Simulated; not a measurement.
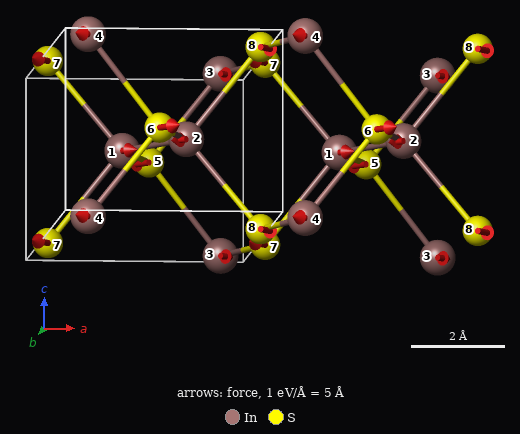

Starting geometry of a crystal of InS (set up in Pnnm) with the computed forces as red arrows. A ball-and-stick model of the cell of the calculation, repeated 2 × 1 × 1 with one cell outlined, seen from a free direction.

Method: DFT PBE, scalar-relativistic, plane waves, PAW. Set-up: plane-wave cutoff 420 eV; k-point mesh 6 × 4 × 8; occupations gaussian; smearing width 0.02 eV; no spin polarisation; cell and atoms relaxed; force threshold 0.01 eV/Å; at most 80 steps.

### Is this structure relaxed? If not, where do the atoms go?

It isn't relaxed: the largest force vector, on S atoms, is 0.15 eV/Å. Measured relative to the changing cell, the final displacements run against the starting forces (cosine between the two patterns −0.42). Over 6 accepted moves (7 points after the start) the energy falls by 4.6 meV per atom. The largest force component goes from 0.12 to 0.0013 eV/Å. The pressure goes from 1.71 to 0.00 GPa. The SCF was repeated once at an unchanged geometry on a basis and grid sized afresh for the cell, which shifted the energy by 0.3 meV per atom at most. The largest moves relative to the cell, 0.076 Å, are those of S5, S6, S7 and S8. S5 goes along +a. Largest moves by element: S 0.076 Å, In 0.025 Å. The drawn cell changes as follows: a 4.707 → 4.878 Å (+3.6 %), b 10.651 → 10.686 Å (+0.3 %), c 3.955 → 3.999 Å (+1.1 %); the volume changes by +5.1 %. Some distances before and after: In1–In2 2.804 → 2.835 Å, In1–S5 2.525 → 2.545 Å, In1–S7 2.559 → 2.577 Å. The space group stays Pnnm (No. 58).

Time and hardware: the PBE cell relaxation behind this (8 atoms in its input) took 2.2 min (wall time) on one thread of Intel Xeon 6975P-C (Granite Rapids). The command was `dft run input.yaml --threads 1 --pin off --max-ram 2560MiB --backend cpu --events-out ev --progress --plain --runs-dir out`. The host was shared, and the program was a development build.
